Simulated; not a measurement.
# Ga$_{15}$SiO$_{24}$ (cell charge +1, with a compensating background) (cell with a defect): what the fields show

Input file:

```
crystal:
  lattice:
    - [-4.8290928726, -1.5416333221, -5.7151521963]
    - [-6.2270641854, 4.6248999662, -0.0062291904]
    - [1.3979713128, 6.1665332883, -5.7089230059]
  atoms:
    - { symbol: Si, position: [0.6549977501, 0.6626147442, 0.6667334683] }
    - { symbol: Ga, position: [0.8999132462, 0.4165539444, 0.4123721853] }
    - { symbol: Ga, position: [0.1497962553, 0.1688113939, 0.1613404665] }
    - { symbol: Ga, position: [0.4011945476, 0.9178151112, 0.911060226] }
    - { symbol: Ga, position: [0.5979548121, 0.0821027057, 0.0884436687] }
    - { symbol: Ga, position: [0.8514381242, 0.8343106442, 0.8365864941] }
    - { symbol: Ga, position: [0.0988790393, 0.5837336245, 0.5862908723] }
    - { symbol: Ga, position: [0.3491355508, 0.335567117, 0.336723219] }
    - { symbol: Ga, position: [0.4649072437, 0.7177310436, 0.3329531944] }
    - { symbol: Ga, position: [0.7140631177, 0.4642124433, 0.0779505061] }
    - { symbol: Ga, position: [0.9620030791, 0.2166459748, 0.8302116207] }
    - { symbol: Ga, position: [0.2204060614, 0.9635662473, 0.5777070084] }
    - { symbol: Ga, position: [0.7820985305, 0.033658537, 0.4203082927] }
    - { symbol: Ga, position: [0.0351495157, 0.7855488112, 0.1697766154] }
    - { symbol: Ga, position: [0.2904451624, 0.5379770905, 0.9171709842] }
    - { symbol: Ga, position: [0.5378937267, 0.2889274301, 0.6698075896] }
    - { symbol: O, position: [0.5151619104, 0.5019059667, 0.7516632652] }
    - { symbol: O, position: [0.7526163049, 0.2405841142, 0.5062760841] }
    - { symbol: O, position: [-0.0014831993, 0.9930237101, 0.2566755531] }
    - { symbol: O, position: [0.2522958898, 0.7439321164, 0.0057556845] }
    - { symbol: O, position: [0.7491447435, 0.2536948306, 0.996403168] }
    - { symbol: O, position: [1.0038072384, 0.0087851896, 0.7414609618] }
    - { symbol: O, position: [0.2446538086, 0.7601541222, 0.4918898696] }
    - { symbol: O, position: [0.5026151692, 0.5101616651, 0.2458400131] }
    - { symbol: O, position: [0.4137574827, 0.9341058634, 0.1506311857] }
    - { symbol: O, position: [0.6666413817, 0.6746820423, 0.8846237776] }
    - { symbol: O, position: [0.8906351729, 0.4501371008, 0.6604531404] }
    - { symbol: O, position: [0.1621969401, 0.1874448862, 0.4031075837] }
    - { symbol: O, position: [0.8199443089, 0.8076066088, 0.5995031572] }
    - { symbol: O, position: [0.083800933, 0.5655616927, 0.3515023615] }
    - { symbol: O, position: [0.3390017755, 0.317390328, 0.0950795859] }
    - { symbol: O, position: [0.5893228413, 0.0632598897, 0.8453399718] }
    - { symbol: O, position: [0.0774115453, 0.6043929724, 0.8137072574] }
    - { symbol: O, position: [0.3222716079, 0.3498961089, 0.5714211837] }
    - { symbol: O, position: [0.569202507, 0.0997346744, 0.3195228008] }
    - { symbol: O, position: [0.8210490088, 0.8447040709, 0.0692354265] }
    - { symbol: O, position: [0.1778941883, 0.1511612871, 0.9285785213] }
    - { symbol: O, position: [0.4448904838, 0.8733846297, 0.6787632945] }
    - { symbol: O, position: [0.6674989117, 0.6505715959, 0.4561827796] }
    - { symbol: O, position: [0.9253932828, 0.4039476708, 0.1809469613] }
  host:
    lattice:
      - [6.2270641854, -1.5416333221, 0.0062291904]
      - [6.2270641854, 1.5416333221, 0.0062291904]
      - [-1.3979713128, 0.0, 5.7089230059]
    atoms:
      - { symbol: Ga, position: [0.3414968568, 0.3414968568, 0.685823533] }
      - { symbol: Ga, position: [0.6585031432, 0.6585031432, 0.314176467] }
      - { symbol: Ga, position: [0.9100739524, 0.9100739524, 0.2052722472] }
      - { symbol: Ga, position: [0.0899260476, 0.0899260476, 0.7947277528] }
      - { symbol: O, position: [0.5039749288, 0.5039749288, 0.7433111683] }
      - { symbol: O, position: [0.4960250712, 0.4960250712, 0.2566888317] }
      - { symbol: O, position: [0.8263039782, 0.8263039782, 0.4356635095] }
      - { symbol: O, position: [0.1736960218, 0.1736960218, 0.5643364905] }
      - { symbol: O, position: [0.1635085016, 0.1635085016, 0.1092008774] }
      - { symbol: O, position: [0.8364914984, 0.8364914984, 0.8907991226] }
total_charge: 1
basis:
  ecutwfc: 420
  xc_grid: 2
kpoints:
  mp_grid: { grid: [2, 2, 2], shift: [0.5, 0.5, 0.5] }
hamiltonian:
  xc: pbe
scf:
  occupations: { method: gaussian, width: 0.02 }
output:
  forces: true
  stress: false
  eigenvalues: true
  charged_corrections:
    defect_position: [0.65096559, 0.6660407, 0.66321088]
    epsilon:
      - [11.4967, 0.0, -0.5625]
      - [0.0, 11.6406, 0.0]
      - [-0.5625, 0.0, 13.7955]
  write_density: true
  write_potential: true
  elf: true
  volumetric_format: npy
relax:
  adjacent_minimum: "off"
  f_tol: 0.03
  max_steps: 40
```

Command:

```sh
dft run input.yaml --threads 8 --pin off --max-ram 16384MiB --backend cpu --events-out ev --progress --plain --runs-dir out
```

The fields are those of the relaxed geometry.

All numbers below come from DFT PBE, scalar-relativistic, plane waves, PAW.

Core electrons are frozen (PAW), and the valence fields are smoothed inside the atomic spheres.

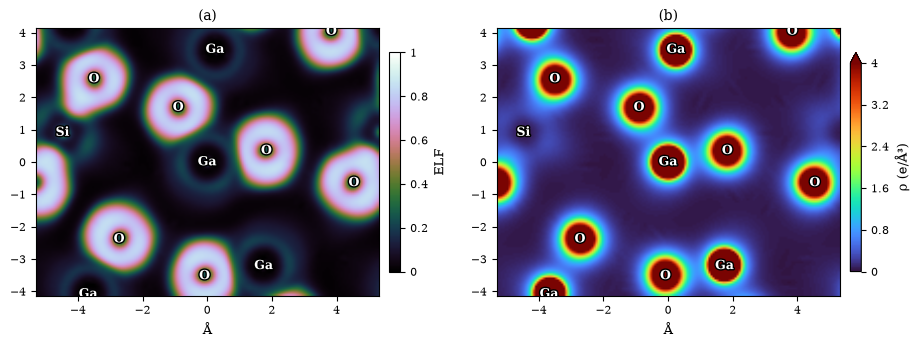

Figure 1. (a) electron localisation function; (b) valence charge density (pseudo) on the (111) plane of the calculation cell.

> What do the fields say about this system?

The section cuts through Si, Ga and O sites. Ga–O (1.85 Å): ρ at the midpoint is about 0.81 e/Å³; the ELF peaks at about 0.80 in the valence shell of O, 0.6 Å from its nucleus, and is about 0.40 at the midpoint. Ga–O (1.87 Å): the density is about 0.79 e/Å³ at the midpoint; the ELF peaks at about 0.80 in the valence shell of O, 0.6 Å from its nucleus, and is about 0.40 at the midpoint. Ga–O (1.96 Å): the density is about 0.64 e/Å³ at the midpoint; the ELF peaks at about 0.85 in the valence shell of O, 0.6 Å from its nucleus, and is about 0.35 at the midpoint. Between the atoms the lowest density in this plane is 0.02 e/Å³. The ELF also peaks beside O, away from the bonds: lone-pair regions.

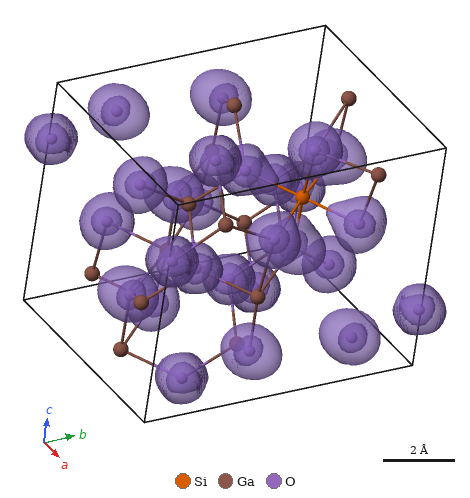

Figure 2. Isosurface of the electron localisation function at 0.75 (purple), seen at an oblique angle. Only the valence region is drawn (cores and ρ < 0.01 e/Å³ removed). Sticks mark near contacts.

> Identify the bonds, lone pairs and shells in this picture.

At this value the surface marks out six regions on O in which the atom's valence shell and bonds are merged and 18 regions wrapped around O (the valence shell of each), counted in one cell of 40 atoms. Regions shared between cells count once.


Si–O (1.80 Å): the ELF peaks at about 0.85 between the atoms.

> Metal or insulator at this level of theory?

It is gapped, with a Kohn–Sham gap of 2.8 eV at the computed k-points (the band edges may lie off the mesh, which would make the gap smaller).

The PBE relaxation behind this (40 atoms in its input) needed 23 s (wall time) on 8 threads of Intel Xeon Platinum 8259CL (Skylake/Cascade Lake), with a peak memory of 2.1 GiB. The machine was shared with other jobs. The program was a development build.
